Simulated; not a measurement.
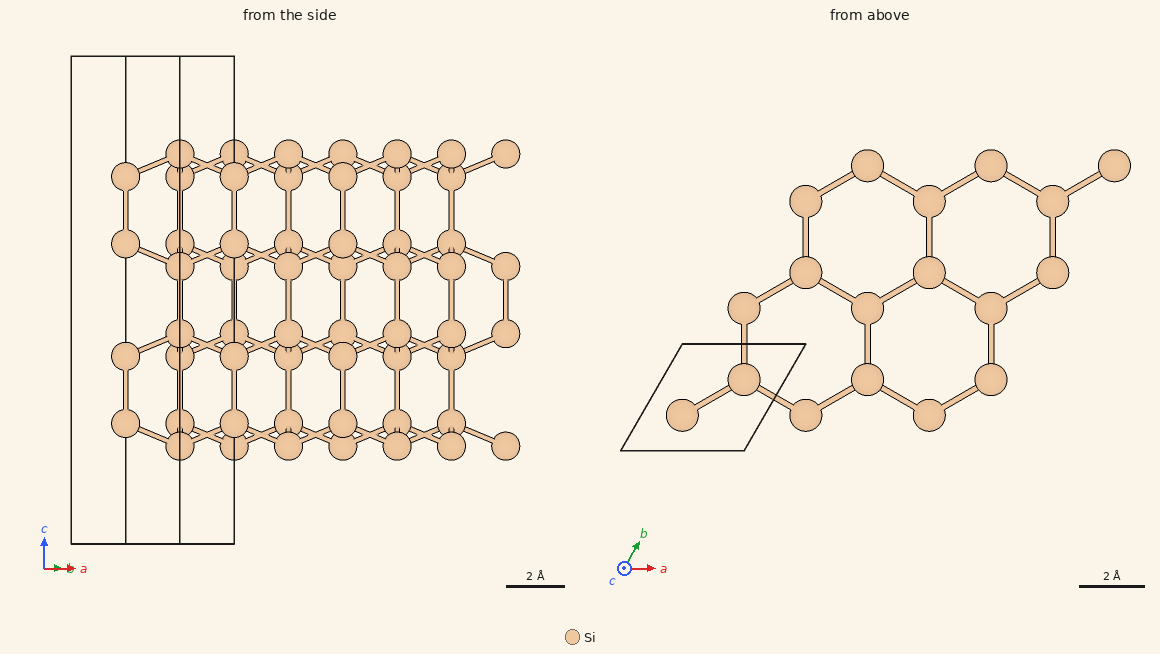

A ball-and-stick picture of a periodic slab, seen from the side and from above. The surface normal points up in side views; the box is the simulation cell. 3×3 cells are drawn in the plane, with atoms at the edges repeated.

The cell holds 8 Si.

Question: What is the slab's thickness, atom centre to atom centre?

Answer: About 10 Å from the lowest to the highest atom, with about 7 Å of vacuum to the next image.

Question: Go down through the slab and list the planes.

Answer: Eight planes: Si / Si / Si / Si / Si / Si / Si / Si.

Starting structure: a structure listed in the Materials Project. The crystal was then opened or pressed together across a cut. It went into a calculation with the program.

At this level of theory the run's own cell isn't at rest (forces up to 0.8 eV/Å), so its distances can differ from those at equilibrium, the more so the softer the solid.

Run time: the LDA single point behind this (8 atoms in its input) took 3.3 s (wall time) on 2 threads of Intel Xeon 6975P-C (Granite Rapids), with a peak memory of 0.48 GiB. The host was shared, and the program was a development build.
